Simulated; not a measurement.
# What a change does: single-point calculation on MgO

System: MgO (4 atoms in the cell).
Method of run A: DFT, PBE, plane waves, PAW, no spin polarisation.

The structure derives from a Materials Project entry. Text and figures count atoms from 1; the logs count them from 0 in places.

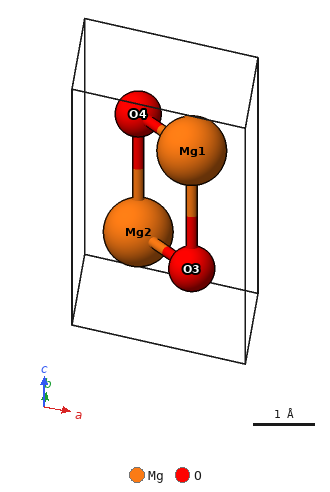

Figure 1. The input geometry (ball-and-stick view of the cell of the calculation, seen at an oblique angle; atoms are numbered from 1 in the order of the input).

## The input, run A
```yaml
crystal:
  lattice:
    - [3.429837335, 0.0, 0.0]
    - [-1.7149186675, 2.970326263, 0.0]
    - [0.0, 0.0, 4.1394144914]
  atoms:
    - { symbol: Mg, position: [0.6666666667, 0.3333333333, 0.75] }
    - { symbol: Mg, position: [0.3333333333, 0.6666666667, 0.25] }
    - { symbol: O, position: [0.6666666667, 0.3333333333, 0.25] }
    - { symbol: O, position: [0.3333333333, 0.6666666667, 0.75] }
kpoints:
  mp_grid: { grid: [15, 15, 8] }
hamiltonian:
  xc: pbe
scf:
  occupations: { method: fixed }
  convergence: { dr2_threshold: 1.0e-08 }
output:
  forces: true
  eigenvalues: true
  stress: true
```

Command:
```bash
dft run input.yaml --threads 1 --pin off --max-ram 3072MiB --backend cpu --events-out ev --progress --plain --runs-dir out
```

Hardware: 1 thread of Intel Xeon (Sapphire Rapids), 32 GiB of memory available, shared host.

## Output, shortened to warnings, some set-up lines, iterations and results (run A)
```
Warning: output.stress: scf.convergence.dr2_threshold = 1e-8 eV is looser than the 4e-10 eV advised for a printed stress (1e-10 eV for each atom of the cell: 4). What an SCF threshold leaves in a stress goes as its square root, and in the free energy as the threshold itself, and one threshold admits the most on a small cell: of the crystals measured, under no hybrid functional and no lock of the …
Basis set: ecut = 420 eV, 805 PW (Γ), exchange–correlation on 48×48×60 points (8 copies of the dense FFT grid, shifted against one another)
Symmetry: 24 space group operations
k-points: 135 of 1800
Initial density: superposition of atomic densities (neutral atoms: chi_scale 0, normalization atom), corrected by the library's trained network
[...]
SCF iter   1: F=—  HF=-4988.032072 eV  |F-HF|=—  |Δ(HF+E_count)|=         —  Δρ=1.25e-3  dr2=2.66e-4  ethr=1.77e-3  ⟨swp⟩=4.7  Hψ=11235  notcnv=0  defer=262
SCF iter   2: F=—  HF=-4988.031835 eV  |F-HF|=—  |Δ(HF+E_count)|=   2.38e-4  Δρ=6.31e-4  dr2=7.67e-5  ethr=8.32e-7  ⟨swp⟩=2.2  Hψ=6194  notcnv=0  defer=270
SCF iter   3: F=—  HF=-4988.032301 eV  |F-HF|=—  |Δ(HF+E_count)|=   4.66e-4  Δρ=2.12e-4  dr2=1.40e-5  ethr=2.40e-7  ⟨swp⟩=3.0  Hψ=5130  notcnv=0  defer=270
SCF iter   4: F=—  HF=-4988.032311 eV  |F-HF|=—  |Δ(HF+E_count)|=   9.96e-6  Δρ=5.36e-5  dr2=9.03e-7  ethr=4.37e-8  ⟨swp⟩=2.2  Hψ=4481  notcnv=0  defer=121
SCF iter   5: F=—  HF=-4988.032313 eV  |F-HF|=—  |Δ(HF+E_count)|=   1.70e-6  Δρ=4.15e-5  dr2=4.44e-7  ethr=2.82e-9  ⟨swp⟩=2.0  Hψ=4860  notcnv=0  defer=22
SCF iter   6: F=—  HF=-4988.032313 eV  |F-HF|=—  |Δ(HF+E_count)|=   6.99e-8  Δρ=8.09e-6  dr2=1.66e-8  ethr=1.39e-9  ⟨swp⟩=2.0  Hψ=3594  notcnv=0  defer=23
SCF iter   7: F=-4988.032313 eV  HF=-4988.032313 eV  |F-HF|=1.31e-9  |Δ(HF+E_count)|=   2.30e-8  Δρ=2.35e-6  dr2=8.15e-10  ethr=3.13e-11  ⟨swp⟩=6.0  Hψ=12018  notcnv=0
SCF 1 converged in 7 iterations: F = -4988.032313 eV  dr2 = 8.15e-10
SCF converged after 7 iterations
Free energy (F): -4988.032313 eV
Harris-Foulkes:  -4988.032313 eV  (|F-HF|=1.31e-9)
Internal energy: -4988.032313 eV  (E = F + TS)
E sigma→0 (E₀):  -4988.032313 eV
Fermi energy:    6.686647 eV
--- Per-component energies (eV) ---
  E_band       = -629.936693
  E_kinetic    = 512.816435
  E_local      = -3596.093958  (includes V_loc(G=0)·N_el)
  E_nonlocal   = 286.082372
  E_hartree    = 1280.524765
  E_xc         = -210.634801
  E_vxc        = -269.877288  (∫ρ·V_xc dr)
  E_paw        = -899.755771  (= ΣΔE_a)
  E_vpaw       = -123.917237  (= ΣTr[D̂ρ^β])
  E_aug_tail   = 0.005026  (compensation charges beyond the density's cutoff)
  E_ewald      = -2360.976381
  E_smearing   = -0.000000  (= −TS)
  E_closure    = 0.000000  (closes the sum)
  Σ components = -4988.032313   (vs F -4988.032313, Δ=0.00e0)
--- Forces (eV/Å), atoms counted from 1 ---
  atom   1  Mg     0.00000000     0.00000000    -0.00000000
  atom   2  Mg     0.00000000    -0.00000000     0.00000000
  atom   3  O      0.00000000     0.00000000    -0.00000000
  atom   4  O     -0.00000000    -0.00000000     0.00000000
  max |Σ_I F_I| component: 7.40e-17 eV/Å
--- Stress (GPa, compression-positive) ---
       10.990958       0.000000       0.000000
        0.000000      10.990958       0.000000
        0.000000       0.000000      10.990479
  P = ⅓ Tr σ = 10.9908 GPa (109.908 kbar)
```

For run B the input was changed thus:
```diff
+basis:
+  ecutwfc: 420
-  mp_grid: { grid: [15, 15, 8] }
+  mp_grid: { grid: [6, 6, 6] }
-  convergence: { dr2_threshold: 1.0e-08 }
+  n_extra_bands: 2
+  initial_density: { chi_scale: 0.1 }
```

How does run B compare with run A?

The free energy of run B is 0.01 meV per atom lower, the joint effect of these numerical settings. The SCF takes 8 iterations against 7. The irreducible k-points go from 135 to 28. The two runs start from different initial densities, which also moves the count.

## Output, shortened to warnings, some set-up lines, iterations and results (run B)
```
Basis set: ecut = 420 eV, 805 PW (Γ), exchange–correlation on 48×48×60 points (8 copies of the dense FFT grid, shifted against one another)
Symmetry: 24 space group operations
k-points: 28 of 216
Initial density: superposition of atomic densities (chi_scale 0.1, normalization cell, long waves kept (reshape's long-wave potential 0.00 eV rms))
[...]
SCF iter   1: F=—  HF=-4988.443304 eV  |F-HF|=—  |Δ(HF+E_count)|=         —  Δρ=7.26e-2  dr2=1.84e0  ethr=3.10e-3  ⟨swp⟩=4.6  Hψ=2313  notcnv=0
SCF iter   2: F=—  HF=-4988.080613 eV  |F-HF|=—  |Δ(HF+E_count)|=   3.63e-1  Δρ=3.90e-2  dr2=5.51e-1  ethr=3.10e-3  ⟨swp⟩=2.8  Hψ=1167  notcnv=0
SCF iter   3: F=—  HF=-4988.036169 eV  |F-HF|=—  |Δ(HF+E_count)|=   4.44e-2  Δρ=1.18e-2  dr2=8.39e-2  ethr=1.72e-3  ⟨swp⟩=2.5  Hψ=836  notcnv=0
SCF iter   4: F=—  HF=-4988.029077 eV  |F-HF|=—  |Δ(HF+E_count)|=   7.09e-3  Δρ=4.14e-3  dr2=6.01e-3  ethr=2.62e-4  ⟨swp⟩=2.0  Hψ=772  notcnv=0
SCF iter   5: F=—  HF=-4988.031000 eV  |F-HF|=—  |Δ(HF+E_count)|=   1.92e-3  Δρ=1.37e-3  dr2=6.21e-4  ethr=1.88e-5  ⟨swp⟩=2.0  Hψ=732  notcnv=0
SCF iter   6: F=—  HF=-4988.031942 eV  |F-HF|=—  |Δ(HF+E_count)|=   9.42e-4  Δρ=1.74e-4  dr2=6.21e-6  ethr=1.94e-6  ⟨swp⟩=2.1  Hψ=767  notcnv=0
SCF iter   7: F=—  HF=-4988.032348 eV  |F-HF|=—  |Δ(HF+E_count)|=   4.06e-4  Δρ=2.62e-5  dr2=1.46e-7  ethr=1.94e-8  ⟨swp⟩=2.0  Hψ=1007  notcnv=0
SCF iter   8: F=-4988.032349 eV  HF=-4988.032349 eV  |F-HF|=3.94e-9  |Δ(HF+E_count)|=   3.78e-7  Δρ=3.24e-6  dr2=2.16e-9  ethr=3.13e-10  ⟨swp⟩=5.8  Hψ=2249  notcnv=0
SCF 1 converged in 8 iterations: F = -4988.032349 eV  dr2 = 2.16e-9
SCF converged after 8 iterations
Free energy (F): -4988.032349 eV
Harris-Foulkes:  -4988.032349 eV  (|F-HF|=3.94e-9)
Internal energy: -4988.032349 eV  (E = F + TS)
E sigma→0 (E₀):  -4988.032349 eV
Fermi energy:    6.686721 eV
--- Per-component energies (eV) ---
  E_band       = -629.932693
  E_kinetic    = 512.815114
  E_local      = -3596.092878  (includes V_loc(G=0)·N_el)
  E_nonlocal   = 286.083428
  E_hartree    = 1280.524310
  E_xc         = -210.634460
  E_vxc        = -269.876854  (∫ρ·V_xc dr)
  E_paw        = -899.756508  (= ΣΔE_a)
  E_vpaw       = -123.916667  (= ΣTr[D̂ρ^β])
  E_aug_tail   = 0.005026  (compensation charges beyond the density's cutoff)
  E_ewald      = -2360.976381
  E_smearing   = -0.000000  (= −TS)
  E_closure    = -0.000000  (closes the sum)
  Σ components = -4988.032349   (vs F -4988.032349, Δ=0.00e0)
--- Forces (eV/Å), atoms counted from 1 ---
  atom   1  Mg     0.00000000     0.00000000    -0.00000000
  atom   2  Mg     0.00000000    -0.00000000     0.00000000
  atom   3  O      0.00000000     0.00000000    -0.00000000
  atom   4  O     -0.00000000    -0.00000000     0.00000000
  max |Σ_I F_I| component: 1.91e-17 eV/Å
--- Stress (GPa, compression-positive) ---
       10.992087       0.000000       0.000000
        0.000000      10.992087       0.000000
        0.000000       0.000000      10.990320
  P = ⅓ Tr σ = 10.9915 GPa (109.915 kbar)
```

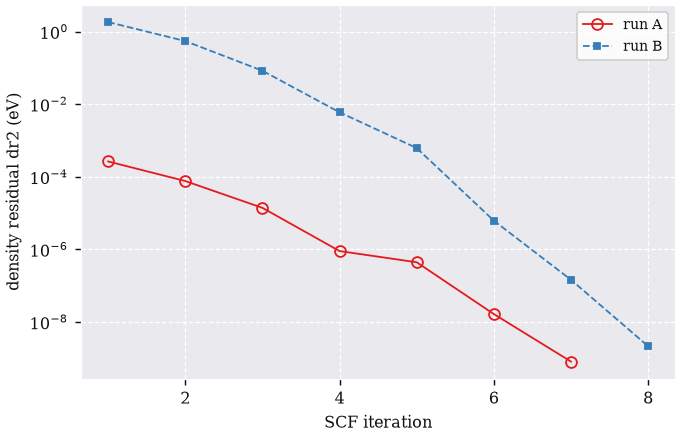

Figure 2. Convergence of the two runs: density residual dr2 against the SCF iteration. Run A takes 7 iterations in all, and run B takes 8.

## The two runs side by side

```csv
quantity,run A,run B
outcome,converged,converged
free energy per atom (eV),−1247.0081,−1247.0081
gap on the mesh (eV),3.67,3.67
pressure (GPa),10.99,10.99
largest force (eV/Å),0.000,0.000
SCF iterations,7,8
irreducible k-points,135,28
plane waves at Γ,805,805
wall time (shared host),4.2 s,1.1 s
```

For both runs: The cell is under a pressure of 11.0 GPa at this level, so it is not at its volume of zero pressure. For run A: Warnings: the SCF threshold is looser than advised for the printed stress.
